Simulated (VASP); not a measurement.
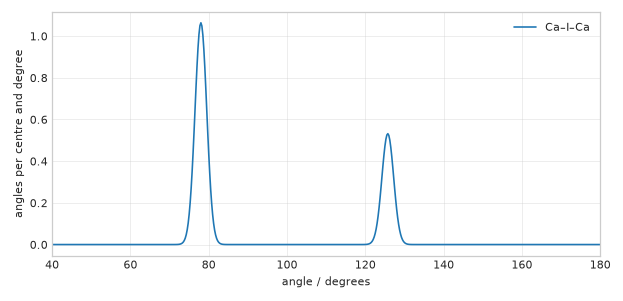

Bond-angle distributions computed from the structure of CaHI; each angle is a Gaussian of σ = 1.5°. Bonds counted: Ca–I up to 3.84 Å. Basis of the simulation: an entry of the Crystallography Open Database, as set up for an electronic-structure calculation.

**Where do the angles cluster?**

Ca–I–Ca: 78° (4 per centre); 126° (2 per centre)

The structure has space group P4/nmm (No. 129); other forms of this composition would give other results.

Timing: the PBE single point behind this (6 atoms in its input) needed 90 s of wall time on one MPI rank of Intel Xeon Platinum 8259CL (Skylake/Cascade Lake). The host was shared with other jobs, which can slow a run.
